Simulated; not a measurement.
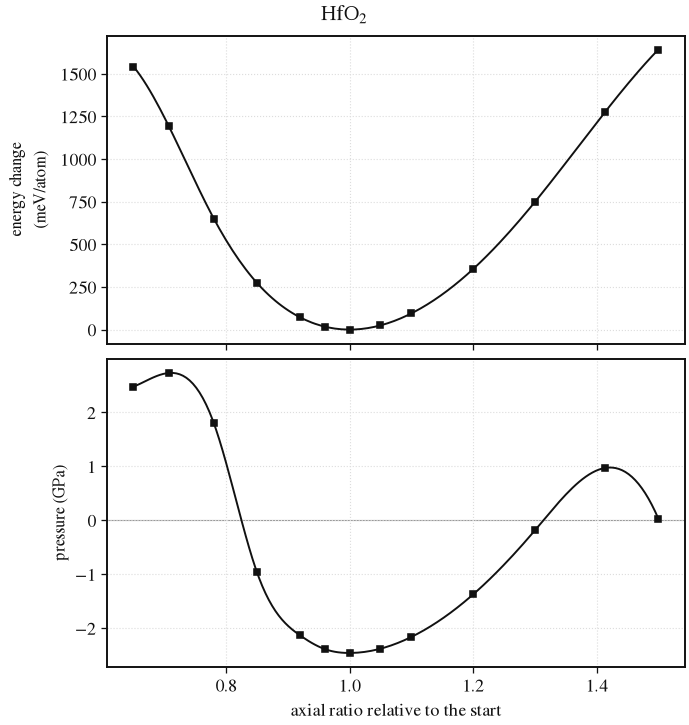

The plot gives the computed energy change and pressure against relative axial ratio for HfO₂, space group Fm-3m (No. 225).

Cell as given: a = 3.617 Å, b = 3.617 Å, c = 3.617 Å, α = 60.00°, β = 60.00°, γ = 60.00°; 3 atoms.

Calculation: deformation of a crystal at fixed volume, lengths along the axis scaled against those across it, fractional coordinates fixed, by plane-wave density functional theory with PAW datasets, free energies less that of the undisturbed cell, pressure positive in compression; scalar-relativistic. Level: PBE, no spin polarisation.

| setting | value |
| --- | --- |
| wave cutoff | 420 eV |
| k mesh | 8×8×8 |
| occupations | Gaussian |
| smearing width | 0.05 eV |
| k shift | (0, 0, 0) (mesh steps) |
| start | as given |
| path | tetragonal |
| axis direction | (0, 0, 1) (Cartesian unit vector) |

Give the values behind the plot as a table.

```tsv
axial ratio relative to the start	energy change (meV/atom)	pressure (GPa)
0.650	1543	2.475
0.707	1194	2.730
0.780	651	1.803
0.850	274	-0.966
0.920	71	-2.137
0.960	17	-2.390
1.000	0	-2.461
1.050	25	-2.382
1.100	95	-2.164
1.200	355	-1.376
1.300	748	-0.189
1.414	1277	0.970
1.500	1642	0.030
```

Keep in mind: gap closes along the scan on a mesh chosen for the insulator; reference crystal is not relaxed.

Run times: 13 of the runs behind this (PBE single point; inputs of 3 atoms) needed 1.8 to 7.1 s of wall time each (median 5.1 s), on one thread of Arm Neoverse V1 or Intel Xeon at 2.5 GHz (Skylake/Cascade Lake). Launch command: `dft run input.yaml --threads 1 --pin off --max-ram 2560MiB --backend cpu --events-out ev --progress --plain --runs-dir out`. The hosts were shared, and the program was a development build.
